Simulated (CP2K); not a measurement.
**Energy of AgCl along an even scaling of the cell**

System: AgCl (Fm-3m, 2 atoms in the cell).
Method: Kohn-Sham DFT of a periodic cell, LDA, GTH-PADE with UZH-DZVP basis, no spin polarisation (CP2K 2026.2).

The 6 runs differ only in the geometry, by an even scaling of the cell at fixed fractional positions. The structure derives from an entry of the Crystallography Open Database.

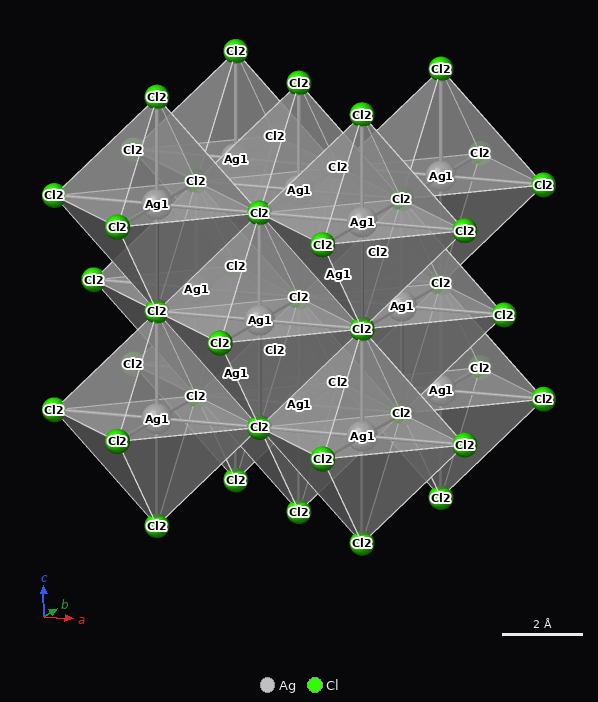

Figure 1. The structure of run 4 (polyhedral view of the cell 4 times as large as that of the calculation, set on its symmetry axes, seen slightly off an axis; polyhedra are completed across the faces of the cell; atoms are numbered from 1 in the order of the input). An atom can appear more than once, as a periodic image.

## Input of run 4
```
&GLOBAL
  PROJECT agcl_eos
  RUN_TYPE ENERGY_FORCE
  PRINT_LEVEL LOW
&END GLOBAL
&FORCE_EVAL
  METHOD QS
  STRESS_TENSOR ANALYTICAL
  &DFT
    BASIS_SET_FILE_NAME BASIS_MOLOPT_UZH
    POTENTIAL_FILE_NAME GTH_POTENTIALS
    WFN_RESTART_FILE_NAME previous-RESTART.kp
    &MGRID
      CUTOFF 450
      REL_CUTOFF 60
      NGRIDS 5
    &END MGRID
    &QS
      METHOD GPW
      EPS_DEFAULT 1.0E-9
    &END QS
    &KPOINTS
      SCHEME MONKHORST-PACK 8 8 8
      GAMMA_CENTERED T
      SYMMETRY T
      SYMMETRY_BACKEND SPGLIB
    &END KPOINTS
    &SCF
      SCF_GUESS RESTART
      EPS_SCF 1.0E-6
      MAX_SCF 100
      ADDED_MOS 13
      CHOLESKY OFF
      EPS_EIGVAL 1.0E-7
      &DIAGONALIZATION ON
        ALGORITHM STANDARD
      &END DIAGONALIZATION
      &MIXING ON
        METHOD BROYDEN_MIXING
        ALPHA 0.4
        BETA 1.5
        NBUFFER 8
      &END MIXING
      &SMEAR ON
        METHOD FERMI_DIRAC
        ELECTRONIC_TEMPERATURE [K] 1160.452
      &END SMEAR
    &END SCF
    &XC
      &XC_FUNCTIONAL
        &LDA_X
        &END LDA_X
        &LDA_C_PW
        &END LDA_C_PW
      &END XC_FUNCTIONAL
    &END XC
    &PRINT
      &KPOINTS ON
      &END KPOINTS
      &MULLIKEN ON
      &END MULLIKEN
      &MO ON
        ENERGIES T
        OCCUPATION_NUMBERS T
        &EACH
          QS_SCF 0
        &END EACH
        ADD_LAST NUMERIC
      &END MO
    &END PRINT
  &END DFT
  &SUBSYS
    &CELL
      ABC 3.8934898998 3.8934898999 3.8934898998
      ALPHA_BETA_GAMMA 60.0000000001 60.0000000003 60.0000000007
      PERIODIC XYZ
    &END CELL
    &COORD
      Ag  0.0000000000 0.0000000000 0.0000000000
      Cl  3.8934898998 2.2479074418 1.5895105955
    &END COORD
    &KIND Ag
      BASIS_SET DZVP-MOLOPT-PBE-GTH-q11
      POTENTIAL GTH-PADE-q11
    &END KIND
    &KIND Cl
      BASIS_SET DZVP-MOLOPT-PBE-GTH-q7
      POTENTIAL GTH-PADE-q7
    &END KIND
    &PRINT
      &ATOMIC_COORDINATES ON
      &END ATOMIC_COORDINATES
      &CELL ON
      &END CELL
    &END PRINT
  &END SUBSYS
  &PRINT
    &FORCES ON
    &END FORCES
    &STRESS_TENSOR ON
    &END STRESS_TENSOR
  &END PRINT
&END FORCE_EVAL
```

Command:
```bash
OMP_NUM_THREADS=2 cp2k.psmp -i agcl_eos.inp -o agcl_eos.out
```

Run 5 has the same physical settings and fractional positions; its lattice vectors (Å) are:
```
   3.918773    0.000000    0.000000
   1.959387    3.393757    0.000000
   1.959387    1.131252    3.199665
```

## Results, with one run withheld

```csv
run,volume per atom (Å³),"free energy per atom, from the lowest run given (meV)",pressure (GPa)
1,19.231,2.00,1.53
2,19.640,0.00,0.07
3,20.049,1.48,−1.20
4,20.868,13.25,−3.32
5,21.277,?,?
6,21.686,34.53,−4.95
```

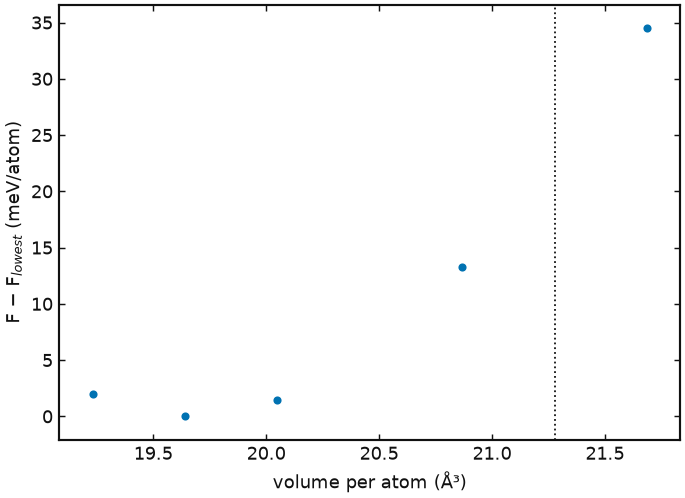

Figure 2. Free energy per atom of the runs given; the dotted line marks run 5.

Estimate the energy of run 5 from the others.

A cubic polynomial in V^(−2/3) (the Birch–Murnaghan form), fitted to the 5 runs given, misses them by under 0.01 meV per atom. With x = V^(−2/3) − 0.13454 Å⁻², it reads F = 3.5006 − 2551.2 x + 4.5938e+05 x² + 1.8919e+06 x³ (meV per atom). At run 5 it gives 22.85 meV per atom, and the run itself gives 22.85. The slope of the fit gives a pressure −dF/dV of −4.19 GPa there, and the run prints −4.19 GPa. The fit has its minimum at 19.662 Å³ per atom, where V d²F/dV² gives 64.8 GPa: the bulk modulus at this level, since symmetry fixes the shape and the positions.

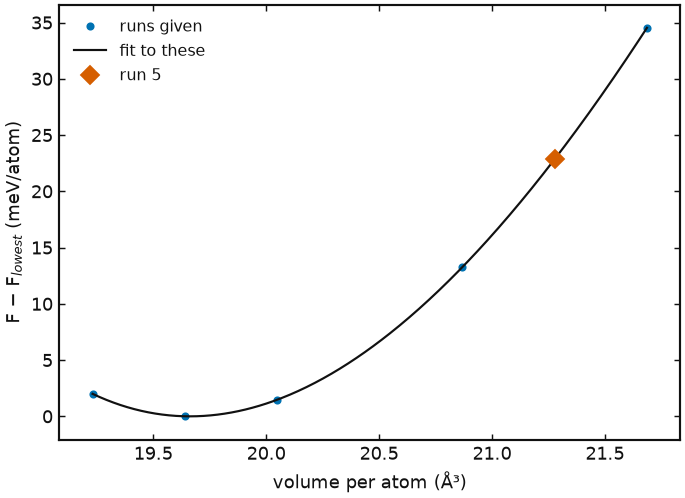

Figure 3. The fit and the withheld run.

## Some lines of the output (run 5)
```
[...]
 CELL| Volume [angstrom^3]:                                            42.553504
 CELL_REF| Volume [angstrom^3]:                                        42.553504
                        Smear method:                                FERMI_DIRAC
  Step     Update method      Time    Convergence         Total energy    Change
  Fermi energy:                                                 0.15170268155831
  Total energy:                                               -51.98030337895651
  Total energy (extrapolated to T->0):                        -51.98026609047028
 MO| E(Fermi):            0.151703 a.u.          4.128040 eV
```

Cost: 6 timed runs behind this (LDA single point; inputs of 2 atoms) took 21 to 25 s of wall time each (median 23 s), on 2 threads of Arm Neoverse V1. The hosts were shared, so the times are rough.
